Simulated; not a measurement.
# RbBe2F5: a changed input and its effect

System: RbBe2F5 (8 atoms in the cell).
Method of the first run: DFT with PBE, PAW plane waves, no spin polarisation.

The structure derives from an entry of the Crystallography Open Database. Text and figures count atoms from 1; the logs count them from 0 in places.

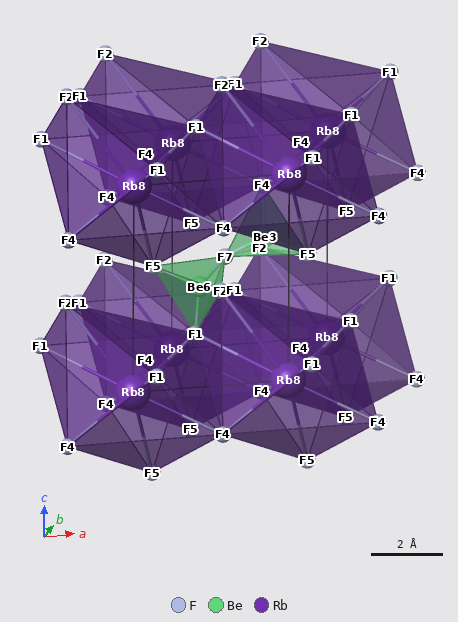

The input geometry (polyhedral view of the cell of the calculation, seen slightly off an axis; polyhedra are completed across the faces of the cell; atoms are numbered from 1 in the order of the input).

## Input file, the first run
```yaml
crystal:
  lattice:
    - [3.956796, 2.336201, 0.0]
    - [3.993499, -2.336201, 0.0]
    - [0.106412, -0.034282, -6.096192]
  atoms:
    - { symbol: F, position: [0.323, 0.315, 0.2] }
    - { symbol: F, position: [0.584, 0.916, 0.475] }
    - { symbol: Be, position: [0.695, 0.605, 0.587] }
    - { symbol: F, position: [0.661, 0.673, 0.825] }
    - { symbol: F, position: [0.034, 0.366, 0.533] }
    - { symbol: Be, position: [0.36, 0.26, 0.437] }
    - { symbol: F, position: [0.47, 0.48, 0.53] }
    - { symbol: Rb, position: [0.0, 0.0, 0.0] }
kpoints:
  mp_grid: { grid: [5, 5, 3], shift: [0.0, 0.5, 0.0] }
magnetization:
  spin_polarized: false
scf:
  occupations: { method: fermi_dirac }
hamiltonian:
  pseudopotentials: { kind: paw }
  xc: pbe
basis:
  ecutwfc: 420
output:
  forces: true
  stress: true
  eigenvalues: true
```

Command:
```bash
dft run input.yaml --threads 1 --pin off --max-ram 2560MiB --backend cpu --events-out ev --progress --plain --runs-dir out
```

Hardware: 1 thread of Arm Neoverse N1, 54 GiB of memory available, shared host.

## Output, shortened to warnings, some set-up lines, iterations and results (the first run)
```
Basis set: ecut = 420 eV, 2225 PW (Γ), exchange–correlation on 64×64×90 points (8 copies of the dense FFT grid, shifted against one another)
Symmetry: 1 space group operations
k-points: 38 of 75 (time reversal used)
Initial density: superposition of atomic densities (neutral atoms: chi_scale 0, normalization atom), corrected by the library's trained network
[...]
SCF iter   1: F=—  HF=-7505.059274 eV  |F-HF|=—  |Δ(HF+E_count)|=         —  Δρ=1.05e-3  dr2=4.47e-4  ethr=1.77e-3  ⟨swp⟩=7.2  Hψ=6354  notcnv=0  defer=7
SCF iter   2: F=—  HF=-7505.061577 eV  |F-HF|=—  |Δ(HF+E_count)|=   2.30e-3  Δρ=5.66e-4  dr2=1.26e-4  ethr=9.32e-7  ⟨swp⟩=2.3  Hψ=2659  notcnv=0  defer=9
SCF iter   3: F=—  HF=-7505.062081 eV  |F-HF|=—  |Δ(HF+E_count)|=   5.03e-4  Δρ=4.54e-4  dr2=1.25e-4  ethr=2.63e-7  ⟨swp⟩=2.0  Hψ=2041  notcnv=0
SCF iter   4: F=—  HF=-7505.062057 eV  |F-HF|=—  |Δ(HF+E_count)|=   2.39e-5  Δρ=6.29e-5  dr2=2.91e-6  ethr=2.61e-7  ⟨swp⟩=2.0  Hψ=1894  notcnv=0
SCF iter   5: F=—  HF=-7505.061976 eV  |F-HF|=—  |Δ(HF+E_count)|=   8.05e-5  Δρ=1.88e-5  dr2=3.73e-7  ethr=6.07e-9  ⟨swp⟩=2.0  Hψ=1894  notcnv=0
SCF iter   6: F=-7505.061977 eV  HF=-7505.061977 eV  |F-HF|=5.82e-8  |Δ(HF+E_count)|=   6.43e-7  Δρ=1.13e-5  dr2=8.35e-8  ethr=2.08e-10  ⟨swp⟩=8.9  Hψ=5598  notcnv=0
SCF 1 converged in 6 iterations: F = -7505.061977 eV  dr2 = 8.35e-8
SCF converged after 6 iterations
Free energy (F): -7505.061977 eV
Harris-Foulkes:  -7505.061977 eV  (|F-HF|=5.82e-8)
Internal energy: -7505.061977 eV  (E = F + TS)
E sigma→0 (E₀):  -7505.061977 eV
Fermi energy:    3.833308 eV
--- Per-component energies (eV) ---
  E_band       = -362.170198
  E_kinetic    = 1286.504677
  E_local      = -4358.405056  (includes V_loc(G=0)·N_el)
  E_nonlocal   = 554.079579
  E_hartree    = 1613.245683
  E_xc         = -572.998657
  E_vxc        = -694.800064  (∫ρ·V_xc dr)
  E_paw        = -3744.928081  (= ΣΔE_a)
  E_vpaw       = -376.048988  (= ΣTr[D̂ρ^β])
  E_aug_tail   = 0.010536  (compensation charges beyond the density's cutoff)
  E_ewald      = -2282.570658
  E_smearing   = -0.000000  (= −TS)
  E_closure    = -0.000000  (closes the sum)
  Σ components = -7505.061977   (vs F -7505.061977, Δ=0.00e0)
--- Forces (eV/Å), atoms counted from 1 ---
  atom   1  F      0.18202155    -0.29187058     1.99558877
  atom   2  F      0.95365388     0.88984830     1.00834094
  atom   3  Be    -0.20471587    -0.25501017    -1.81464423
  atom   4  F      0.15812016    -0.04408988    -1.55246613
  atom   5  F     -1.32489075     0.74719064    -0.63057648
  atom   6  Be     0.56671757    -0.68430035     1.47331048
  atom   7  F     -0.23353572    -0.41417800    -0.39636922
  atom   8  Rb    -0.09738856     0.05241463    -0.08315835
  max |Σ_I F_I| component: 2.58e-5 eV/Å
--- Stress (GPa, compression-positive) ---
       16.067501      -0.258666       0.761163
       -0.258663      16.750691      -0.662272
        0.761135      -0.662262      13.428263
  P = ⅓ Tr σ = 15.4155 GPa (154.155 kbar)
```

For the second run the input was changed thus:
```diff
-  mp_grid: { grid: [5, 5, 3], shift: [0.0, 0.5, 0.0] }
+  mp_grid: { grid: [6, 6, 4], shift: [0.0, 0.5, 0.0] }
+  eigensolver: { kind: davidson }
+  dispersion: d3bjatm
+  precision: f64
```

How does the second run compare with the first run?

The total energies belong to different models, so their difference says nothing on which is more stable or more accurate. The gap on the mesh goes from 7.07 to 7.02 eV. The pressure goes from 15.42 to 14.35 GPa. The number of SCF iterations is the same. The irreducible k-points go from 38 to 72. On the same kind of shared host the second run took about 3.3 times as long.

## Output, shortened to warnings, some set-up lines, iterations and results (the second run)
```
Basis set: ecut = 420 eV, 2225 PW (Γ), exchange–correlation on 64×64×90 points (8 copies of the dense FFT grid, shifted against one another)
Symmetry: 1 space group operations
k-points: 72 of 144 (time reversal used)
Initial density: superposition of atomic densities (neutral atoms: chi_scale 0, normalization atom), corrected by the library's trained network
[...]
SCF iter   1: F=—  HF=-7505.846647 eV  |F-HF|=—  |Δ(HF+E_count)|=         —  Δρ=1.02e-3  dr2=3.80e-4  ethr=1.77e-3  ⟨swp⟩=12.6  Hψ=12860  notcnv=0
SCF iter   2: F=—  HF=-7505.849131 eV  |F-HF|=—  |Δ(HF+E_count)|=   2.48e-3  Δρ=5.19e-4  dr2=9.62e-5  ethr=7.92e-7  ⟨swp⟩=4.0  Hψ=6828  notcnv=0
SCF iter   3: F=—  HF=-7505.849621 eV  |F-HF|=—  |Δ(HF+E_count)|=   4.90e-4  Δρ=1.47e-4  dr2=1.40e-5  ethr=2.00e-7  ⟨swp⟩=3.0  Hψ=5391  notcnv=0
SCF iter   4: F=—  HF=-7505.849536 eV  |F-HF|=—  |Δ(HF+E_count)|=   8.48e-5  Δρ=4.14e-5  dr2=1.25e-6  ethr=2.61e-9  ⟨swp⟩=2.1  Hψ=8817  notcnv=0
SCF iter   5: F=—  HF=-7505.849538 eV  |F-HF|=—  |Δ(HF+E_count)|=   1.48e-6  Δρ=1.23e-5  dr2=1.38e-7  ethr=2.61e-9  ⟨swp⟩=3.0  Hψ=4890  notcnv=0
SCF iter   6: F=-7505.849538 eV  HF=-7505.849538 eV  |F-HF|=6.09e-9  |Δ(HF+E_count)|=   1.78e-7  Δρ=6.25e-6  dr2=2.55e-8  ethr=2.88e-10  ⟨swp⟩=3.0  Hψ=5126  notcnv=0
SCF 1 converged in 6 iterations: F = -7505.849538 eV  dr2 = 2.55e-8
  Residual-converged pass: ⟨swp⟩=3.0  Hψ=4778  notcnv=0  max |occ|·‖R‖ = 5.4e-6 eV (tolerance 6.7e-6 eV)  dr2=2.67e-8  dr2_onsite=2.60e-9  max |Δocc| = 4.4e-20
SCF converged after 6 iterations
Free energy (F): -7505.849538 eV
Harris-Foulkes:  -7505.849538 eV  (|F-HF|=6.09e-9)
Internal energy: -7505.849538 eV  (E = F + TS)
E sigma→0 (E₀):  -7505.849538 eV
Fermi energy:    3.838743 eV
--- Per-component energies (eV) ---
  E_band       = -362.166710
  E_kinetic    = 1286.510696
  E_local      = -4358.397016  (includes V_loc(G=0)·N_el)
  E_nonlocal   = 554.070810
  E_hartree    = 1613.239474
  E_xc         = -573.000574
  E_vxc        = -694.802552  (∫ρ·V_xc dr)
  E_paw        = -3744.925055  (= ΣΔE_a)
  E_vpaw       = -376.046201  (= ΣTr[D̂ρ^β])
  E_aug_tail   = 0.010536  (compensation charges beyond the density's cutoff)
  E_ewald      = -2282.570658
  E_disp       = -0.787751  (pairwise vdW)
  E_smearing   = -0.000000  (= −TS)
  E_closure    = -0.000000  (closes the sum)
  Σ components = -7505.849538   (vs F -7505.849538, Δ=0.00e0)
--- Forces (eV/Å), atoms counted from 1 ---
  atom   1  F      0.18273748    -0.29321010     1.98996112
  atom   2  F      0.95462188     0.89232644     1.00733096
  atom   3  Be    -0.20484832    -0.25561226    -1.80095922
  atom   4  F      0.15887066    -0.04517217    -1.54683614
  atom   5  F     -1.32559641     0.74847312    -0.62983429
  atom   6  Be     0.56812244    -0.68514874     1.46110165
  atom   7  F     -0.23444119    -0.41658332    -0.39584289
  atom   8  Rb    -0.09948159     0.05492185    -0.08490314
  max |Σ_I F_I| component: 1.80e-5 eV/Å
--- Stress (GPa, compression-positive) ---
       15.003919      -0.257172       0.765390
       -0.257169      15.688967      -0.662472
        0.765362      -0.662462      12.367123
  P = ⅓ Tr σ = 14.3533 GPa (143.533 kbar)
```

## The two runs side by side

```csv
quantity,the first run,the second run
outcome,converged,converged
free energy per atom (eV),−938.1327,−938.2312
gap on the mesh (eV),7.07,7.02
pressure (GPa),15.42,14.35
largest force (eV/Å),2.025,2.020
SCF iterations,6,6
irreducible k-points,38,72
plane waves at Γ,2225,2225
wall time (shared host),27 s,90 s
```

For the first run: The cell is under a pressure of 15.4 GPa at this level, so it is not at its volume of zero pressure. For the second run: The cell is under a pressure of 14.4 GPa at this level, so it is not at its volume of zero pressure.
